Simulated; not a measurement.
Run report: InP, single-point calculation (part 2 of 2)

The same run, continued: InP (48 atoms in the cell); DFT PBE, scalar-relativistic, plane waves, PAW, no spin polarisation; cutoff 420 eV, 2×2×2 k-mesh, Gaussian smearing of 0.01 eV. The structure derives from a Materials Project entry. It belongs to a series of runs on one base structure; here: the perfect crystal in a cell of 48 atoms.

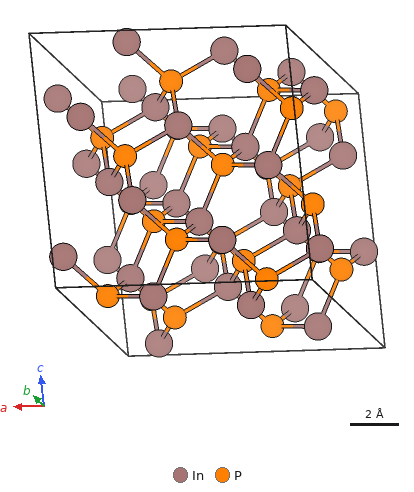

Figure 1. The structure as given in the input (ball-and-stick view of the cell of the calculation, seen at an oblique angle).

**The program's output, continued**
```
--- Forces (eV/Å), atoms counted from 1 ---
  atom   1  In     0.00000000    -0.00000000    -0.00089160
  atom   2  In     0.00000000    -0.00000000    -0.00089160
  atom   3  In     0.00000000    -0.00000000    -0.00089160
  atom   4  In     0.00000000     0.00000000    -0.00089160
  atom   5  In     0.00000000     0.00000000    -0.00089160
  atom   6  In     0.00000000     0.00000000    -0.00089160
  atom   7  In     0.00000000     0.00000000    -0.00089160
  atom   8  In     0.00000000     0.00000000    -0.00089160
  atom   9  In     0.00000000    -0.00000000    -0.00089160
  atom  10  In     0.00000000    -0.00000000    -0.00089160
  atom  11  In     0.00000000    -0.00000000    -0.00089160
  atom  12  In     0.00000000    -0.00000000    -0.00089160
  atom  13  In     0.00000000     0.00000000    -0.00089160
  atom  14  In     0.00000000     0.00000000    -0.00089160
  atom  15  In     0.00000000     0.00000000    -0.00089160
  atom  16  In     0.00000000    -0.00000000    -0.00089160
  atom  17  In     0.00000000     0.00000000    -0.00089160
  atom  18  In     0.00000000     0.00000000    -0.00089160
  atom  19  In     0.00000000    -0.00000000    -0.00089160
  atom  20  In     0.00000000     0.00000000    -0.00089160
  atom  21  In     0.00000000     0.00000000    -0.00089160
  atom  22  In     0.00000000     0.00000000    -0.00089160
  atom  23  In     0.00000000    -0.00000000    -0.00089160
  atom  24  In     0.00000000     0.00000000    -0.00089160
  atom  25  P      0.00000000    -0.00000000     0.00089220
  atom  26  P      0.00000000    -0.00000000     0.00089220
  atom  27  P      0.00000000    -0.00000000     0.00089220
  atom  28  P      0.00000000    -0.00000000     0.00089220
  atom  29  P      0.00000000    -0.00000000     0.00089220
  atom  30  P      0.00000000    -0.00000000     0.00089220
  atom  31  P      0.00000000    -0.00000000     0.00089220
  atom  32  P      0.00000000    -0.00000000     0.00089220
  atom  33  P      0.00000000    -0.00000000     0.00089220
  atom  34  P      0.00000000    -0.00000000     0.00089220
  atom  35  P      0.00000000     0.00000000     0.00089220
  atom  36  P      0.00000000    -0.00000000     0.00089220
  atom  37  P      0.00000000     0.00000000     0.00089220
  atom  38  P      0.00000000     0.00000000     0.00089220
  atom  39  P     -0.00000000     0.00000000     0.00089220
  atom  40  P      0.00000000     0.00000000     0.00089220
  atom  41  P      0.00000000     0.00000000     0.00089220
  atom  42  P     -0.00000000     0.00000000     0.00089220
  atom  43  P     -0.00000000     0.00000000     0.00089220
  atom  44  P     -0.00000000     0.00000000     0.00089220
  atom  45  P      0.00000000     0.00000000     0.00089220
  atom  46  P      0.00000000     0.00000000     0.00089220
  atom  47  P      0.00000000     0.00000000     0.00089220
  atom  48  P     -0.00000000     0.00000000     0.00089220
  max |Σ_I F_I| component: 1.43e-5 eV/Å
--- Stress (GPa, compression-positive) ---
        0.018124       0.000000      -0.000000
        0.000000       0.018124      -0.000000
       -0.000000      -0.000000      -0.013878
  P = ⅓ Tr σ = 0.0075 GPa (0.075 kbar)
--- Band table (eV) ---
  k-point 0: bands = ["-7.8574", "-7.8574", "-7.8574", "-7.8415", "-7.8415", "-7.8415", "-7.8363", "-7.8363", "-7.8344", "-7.8344", "-7.8240", "-7.8240", "-7.8240", "-7.8185", "-7.8185", "-7.8185", "-7.8015", "-7.8015", "-7.8015", "-7.7992", "-7.7778", "-7.7778", "-7.7778", "-7.7292", "-7.7070", "-7.7070", "-7.6935", "-7.6935", "-7.6889", "-7.6888", "-7.6888", "-7.6888", "-7.6882", "-7.6882", "-7.6882", "-7.6815", "-7.6815", "-7.6815", "-7.6798", "-7.6798",
      "-7.6798", "-7.6771", "-7.6771", "-7.6771", "-7.6717", "-7.6717", "-7.6717", "-7.6689", "-7.6673", "-7.6673", "-7.6673", "-7.6655", "-7.6655", "-7.6655", "-7.6592", "-7.6592", "-7.6592", "-7.6578", "-7.6578", "-7.6578", "-7.6574", "-7.6566", "-7.6566", "-7.6501", "-7.6501", "-7.6475", "-7.6475", "-7.6475", "-7.6474", "-7.6430", "-7.6430", "-7.6430", "-7.6104", "-7.6104", "-7.6104", "-7.6060", "-7.6060", "-7.6060", "-7.5983", "-7.5983",
      "-7.5983", "-7.5977", "-7.5977", "-7.5977", "-7.5972", "-7.5963", "-7.5963", "-7.5963", "-7.5952", "-7.5952", "-7.5933", "-7.5933", "-7.5929", "-7.5929", "-7.5929", "-7.5929", "-7.5871", "-7.5871", "-7.5861", "-7.5835", "-7.5835", "-7.5835", "-7.5813", "-7.5813", "-7.5813", "-7.5771", "-7.5771", "-7.5771", "-7.5761", "-7.5761", "-7.5761", "-7.5750", "-7.5750", "-7.5707", "-7.5669", "-7.5669", "-7.5669", "-7.5616", "-7.5616", "-7.5616",
      "-4.6499", "-4.0613", "-4.0613", "-4.0613", "-3.6967", "-3.6967", "-3.6967", "-3.5828", "-3.3753", "-3.3753", "-3.3753", "-3.1974", "-3.1974", "-3.1974", "-2.8045", "-2.8045", "-2.8045", "-2.7883", "-2.7883", "-2.7623", "-2.7623", "-2.7292", "-2.7292", "-2.7292", "0.7754", "0.7754", "0.7754", "0.9582", "0.9582", "1.1171", "1.1171", "1.1171", "1.2829", "1.2829", "1.3638", "1.3638", "1.3638", "1.5436", "1.8357", "1.8357",
      "1.8357", "2.3285", "2.3285", "2.3285", "2.7892", "3.1574", "3.1574", "3.1574", "3.2097", "3.3461", "3.3461", "3.3461", "3.5749", "3.6859", "3.6859", "3.6859", "4.0956", "4.0956", "4.2154", "4.2482", "4.2482", "4.2482", "4.2958", "4.2958", "4.2958", "4.3856", "4.3856", "4.3856", "4.5828", "4.5828", "4.5828", "4.7934", "4.9152", "4.9152", "4.9152", "4.9410", "4.9410", "4.9410", "4.9797", "4.9797",
      "5.0403", "5.0403", "5.0403", "5.2510", "5.2510", "5.2510", "5.4439", "5.4439", "5.4439", "5.5605", "5.5605", "5.5605", "5.5832", "5.5832", "6.2568", "6.2568", "7.7242", "8.0486", "8.1487", "8.1487", "8.1487", "8.4030", "8.4030", "8.4030", "9.0122", "9.0122", "9.0195", "9.0195", "9.0195", "9.0556", "9.0556", "9.0556", "9.1931", "9.5325", "9.5325", "9.5325", "9.5326", "9.5326", "9.5326", "10.2767",
      "10.2767", "10.2767", "10.2918", "10.2918", "10.2918", "10.4167", "10.4167", "10.4167", "10.4237", "10.4237"]
  k-point 1: bands = ["-7.8551", "-7.8551", "-7.8542", "-7.8436", "-7.8436", "-7.8410", "-7.8361", "-7.8361", "-7.8323", "-7.8293", "-7.8293", "-7.8225", "-7.8225", "-7.8219", "-7.8214", "-7.8187", "-7.8187", "-7.8040", "-7.8040", "-7.7912", "-7.7766", "-7.7766", "-7.7681", "-7.7335", "-7.7051", "-7.7006", "-7.6952", "-7.6940", "-7.6901", "-7.6901", "-7.6880", "-7.6872", "-7.6855", "-7.6855", "-7.6847", "-7.6835", "-7.6835", "-7.6804", "-7.6803", "-7.6803",
      "-7.6796", "-7.6795", "-7.6795", "-7.6731", "-7.6731", "-7.6689", "-7.6685", "-7.6685", "-7.6680", "-7.6678", "-7.6678", "-7.6674", "-7.6674", "-7.6665", "-7.6665", "-7.6631", "-7.6622", "-7.6622", "-7.6598", "-7.6564", "-7.6564", "-7.6530", "-7.6513", "-7.6513", "-7.6500", "-7.6500", "-7.6467", "-7.6467", "-7.6445", "-7.6438", "-7.6438", "-7.6386", "-7.6124", "-7.6124", "-7.6100", "-7.6042", "-7.6042", "-7.6027", "-7.6004", "-7.6004",
      "-7.6000", "-7.6000", "-7.5990", "-7.5987", "-7.5983", "-7.5983", "-7.5951", "-7.5951", "-7.5948", "-7.5948", "-7.5936", "-7.5929", "-7.5925", "-7.5904", "-7.5904", "-7.5886", "-7.5883", "-7.5883", "-7.5849", "-7.5839", "-7.5835", "-7.5835", "-7.5810", "-7.5810", "-7.5799", "-7.5786", "-7.5774", "-7.5774", "-7.5772", "-7.5740", "-7.5721", "-7.5721", "-7.5719", "-7.5719", "-7.5699", "-7.5698", "-7.5698", "-7.5637", "-7.5617", "-7.5617",
      "-4.6000", "-4.1900", "-4.1031", "-4.1031", "-3.8230", "-3.6176", "-3.6176", "-3.3141", "-3.3141", "-3.2551", "-3.2551", "-3.1563", "-3.1563", "-3.1447", "-3.1311", "-3.0571", "-3.0571", "-2.9465", "-2.8101", "-2.6990", "-2.6990", "-2.6379", "-2.6379", "-2.6321", "0.8849", "0.9390", "0.9390", "0.9478", "0.9898", "0.9898", "1.0541", "1.0665", "1.2161", "1.2161", "1.4808", "1.4808", "1.5378", "1.5378", "1.5885", "1.6711",
      "1.6711", "2.2159", "2.2159", "2.4003", "3.1242", "3.1242", "3.1306", "3.1306", "3.1545", "3.3303", "3.3928", "3.3928", "3.7012", "3.7012", "3.7293", "3.7903", "3.9250", "3.9250", "4.1041", "4.1499", "4.1499", "4.2112", "4.2112", "4.3740", "4.3784", "4.3784", "4.5320", "4.5917", "4.5917", "4.7268", "4.7415", "4.7482", "4.7482", "4.7570", "4.8535", "4.8930", "4.8930", "5.0379", "5.0379", "5.0752",
      "5.0752", "5.0851", "5.0859", "5.0859", "5.1710", "5.2843", "5.3527", "5.3527", "5.4681", "5.5225", "5.5225", "5.7037", "5.7037", "5.7219", "6.0848", "6.1545", "8.1986", "8.3403", "8.3403", "8.3715", "8.3715", "8.5691", "8.5885", "8.7045", "8.7045", "8.8331", "8.8331", "8.9008", "8.9974", "9.0104", "9.0113", "9.0113", "9.0493", "9.0493", "9.1154", "9.1154", "9.4161", "9.5267", "9.8085", "9.8085",
      "9.8655", "9.9768", "9.9768", "10.0674", "10.1255", "10.2520", "10.2520", "10.2677", "10.2677", "10.2926"]
```

**Summary**

```csv
quantity,value
outcome,converged
space group (tolerance 0.01 Å),P6₃mc (186)
electrons treated,432
free energy,−152495.9419 eV
Fermi energy,6.990 eV
gap on the k-point mesh,1.47 eV
pressure,0.01 GPa
largest force (length of the vector),0.001 eV/Å
hardware,"4 threads of Intel Xeon @ 2.50GHz (Skylake/Cascade Lake), 189 GiB of memory available, shared host"
wall time,44 s (CPU time 2.6 min)
peak memory,3.1 GiB
```
